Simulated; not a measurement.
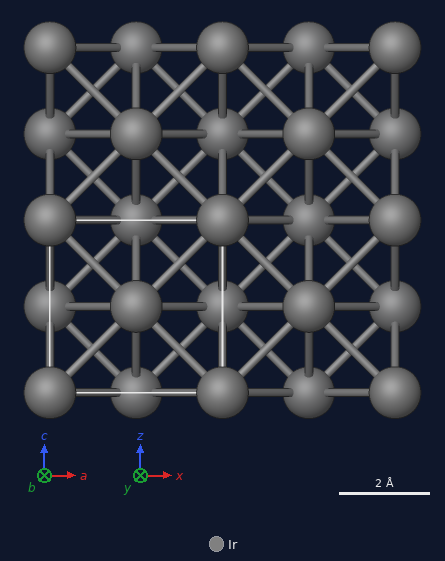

A scan of solid Ir (Fm-3m): the cell is strained equally along x and y and separately along z, with the atoms kept at their fractional coordinates. x, y and z are the Cartesian axes of the input. The picture shows the reference cell. Style: ball-and-stick. Shown: the conventional cell (4 times the calculation's cell), repeated 2 × 2 × 2 with one cell outlined, along the b axis. Lengths and directions refer to the drawn axes.

Method: DFT PBEsol, scalar-relativistic, plane waves, PAW. (plane-wave cutoff 420 eV; k-point mesh 22 × 22 × 22; occupations gaussian; smearing width 0.15 eV; no spin polarisation). Energies (free energies at the smearing named) are counted from the cell as listed in its source, which wasn't relaxed.

The input:
```yaml
crystal:
  lattice:
    - [0.0, 1.9197, 1.9197]
    - [1.9197, 0.0, 1.9197]
    - [1.9197, 1.9197, 0.0]
  atoms:
    - { symbol: Ir, position: [0.0, 0.0, 0.0] }
basis:
  ecutwfc: 420
kpoints:
  mp_grid: { grid: [22, 22, 22] }
hamiltonian:
  xc: pbesol
scf:
  occupations: { method: gaussian, width: 0.15 }
output:
  forces: true
  stress: true
  eigenvalues: true
  write_density: true
  write_potential: true
  elf: true
  volumetric_format: npy
```

Run as
```bash
dft run input.yaml --threads 1 --pin off --max-ram 2560MiB --backend cpu --events-out ev --progress --plain --runs-dir out
```

Predict the energy profile on a grid with rows −0.080, −0.040, 0.000, 0.040, 0.080 and columns −0.080, −0.040, 0.000, 0.040, 0.080 (strain along x and y; strain along z).

Answer. Rows: strain along x and y; columns: strain along z; values in meV/atom.

|  | −0.080 | −0.040 | 0.000 | 0.040 | 0.080 |
| --- | --- | --- | --- | --- | --- |
| −0.080 | 1279 | 864 | 614 | 493 | 466 |
| −0.040 | 522 | 254 | 123 | 100 | 157 |
| 0.000 | 192 | 39 | 0 | 49 | 166 |
| 0.040 | 155 | 95 | 126 | 230 | 388 |
| 0.080 | 315 | 331 | 418 | 562 | 749 |

In pairs of (strain along x and y; strain along z): the lowest computed point lies at (0.000, 0.000) (0 meV/atom), the highest at (−0.080, −0.080) (1279 meV/atom). The valley is tilted: raising the in-plane strain is made harder by raising the strain along z. Over the ranges scanned the energy rises more along the first axis, the in-plane strain. The pressure runs from −49.7 GPa at (0.080, 0.080) to 171.2 GPa at (−0.080, −0.080).

As a map, interpolated between the computed points (dots):

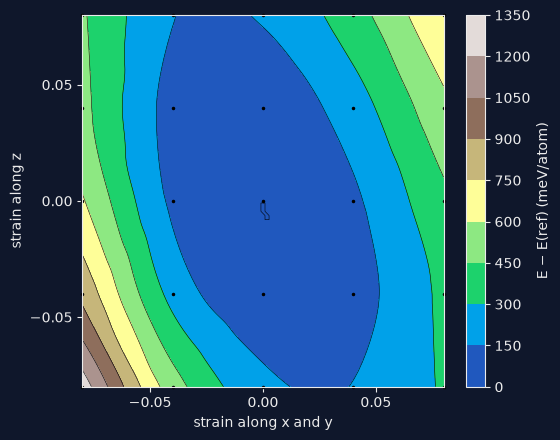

Timing: 25 of the runs behind this (PBEsol single point) took 2.2 to 8.8 s of wall time each (median 6 s), on one thread of Arm Neoverse V2. The hosts were shared, so the times are rough. The program was a development build.
